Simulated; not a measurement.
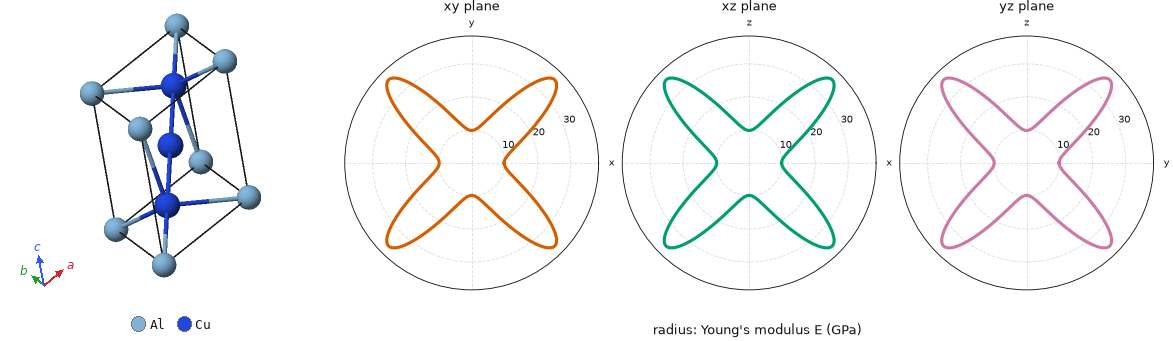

Plotted: Young's modulus as a function of direction in the xy, xz and yz planes for AlCu₃, space group Fm-3m (No. 225). The cell is drawn beside the plot.

Starting cell:
```yaml
crystal:
  lattice:
    - [0.00000, 2.88406, 2.88406]
    - [2.88406, 0.00000, 2.88406]
    - [2.88406, 2.88406, 0.00000]
  atoms:
    - { symbol: Al, position: [0.00000, 0.00000, 0.00000] }
    - { symbol: Cu, position: [0.50000, 0.50000, 0.50000] }
    - { symbol: Cu, position: [0.25000, 0.25000, 0.25000] }
    - { symbol: Cu, position: [0.75000, 0.75000, 0.75000] }
```

Method: elastic stress-strain coefficients at zero temperature from small strains of the given cell, Voigt order xx yy zz yz xz xy, Cartesian axes of the cell vectors; plane waves with PAW datasets, Γ-centred k mesh. Level: PBEsol, no spin polarisation.

- wave cutoff: 420 eV
- k mesh: 12×12×12
- occupations: Fermi–Dirac
- smearing width: 0.15 eV
- ions: relaxed
- strain amplitude: 0.005

This calculation gives: bulk modulus 151.2 GPa, shear modulus 40.0 GPa, least Young's modulus over all directions 9.8 GPa and largest 281.1 GPa.

Now the level changes from PBEsol to LDA, and the cell is that level's own (11.57 against 11.99 Å³/atom). What happens?

The bulk modulus rises from 151.2 to 166.3 GPa (+10 %), the shear modulus rises from 40.0 to 41.8 GPa (+4.5 %), the least Young's modulus over all directions falls from 9.8 to 9.2 GPa (−6.1 %) and the largest rises from 281.1 to 299.5 GPa (+6.5 %).

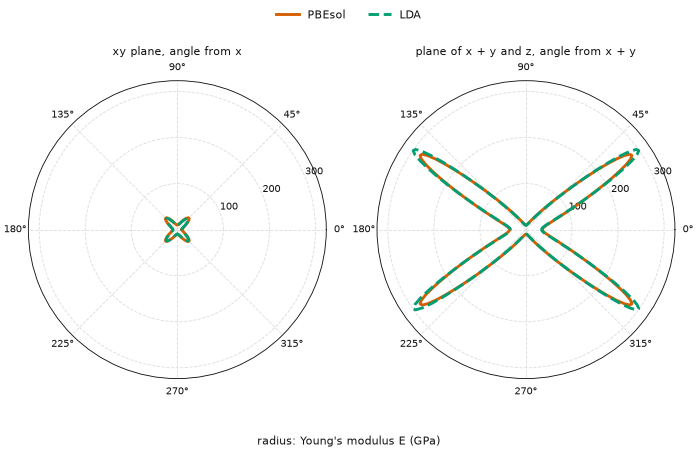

The two results together.

For both, limits of the calculation: metal sensitive to the k mesh.

Wall times with 4 atoms in the input: LDA elastic-constant run, 1.8 min; PBEsol elastic-constant run, 2.1 min. They ran on one thread of Intel Xeon 6975P-C (Granite Rapids). Launch command: `dft run input.yaml --threads 1 --pin off --max-ram 3072MiB --backend cpu --events-out ev --progress --plain --runs-dir out`. This isn't a like-for-like benchmark. The hosts were shared, so the times are rough. The program was a development build.
